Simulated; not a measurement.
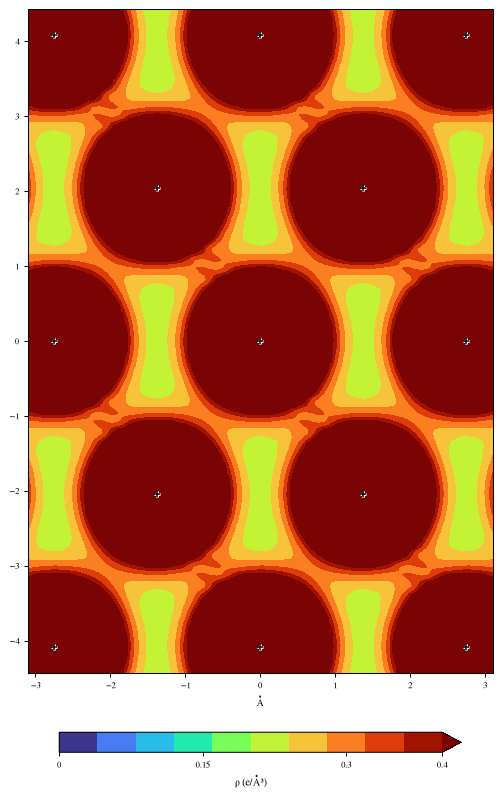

The valence charge density (pseudo) on a plane through atoms (crosses mark nuclei in the plane).

Method: Kohn-Sham DFT of a periodic cell, PBE, built-in PAW.

Candidates:
A. Sn, a = 3.79 Å, b = 3.79 Å, c = 3.79 Å, α = 90.00°, β = 90.00°, γ = 90.00°. Space group Im-3m; a cell that goes back to a database of computed crystals (as listed there, or changed since), not necessarily the ambient phase.
B. AlN, a = 4.07 Å, b = 4.07 Å, c = 4.07 Å, α = 90.00°, β = 90.00°, γ = 90.00°. Space group Fm-3m; a cell that goes back to a database of computed crystals (as listed there, or changed since), not necessarily the ambient phase.
C. Cu, a = 2.89 Å, b = 2.89 Å, c = 2.75 Å, α = 90.00°, β = 90.00°, γ = 90.00°. Space group I4/mmm; a cell that goes back to a database of computed crystals (as listed there, or changed since), not necessarily the ambient phase; computed pressure about 7 GPa in this cell.

Question: Which system is this?

Answer: Candidate C: Cu on the (11̄0) plane of the conventional cell, which holds Cu. Cu–Cu (2.46 Å): ρ at the midpoint is about 0.3 e/Å³. Cu–Cu (2.75 Å): ρ is about 0.23 e/Å³ halfway.

Timing: 3 timed runs behind this (PBE single point) needed 0.43 to 1.4 s of wall time each, on 2 threads of Arm Neoverse V2. Launch command: `dft run input.yaml --threads 2 --pin off --max-ram 5632MiB --backend cpu --events-out ev --progress --plain --runs-dir out`. The hosts were shared with other jobs. The program was a development build.
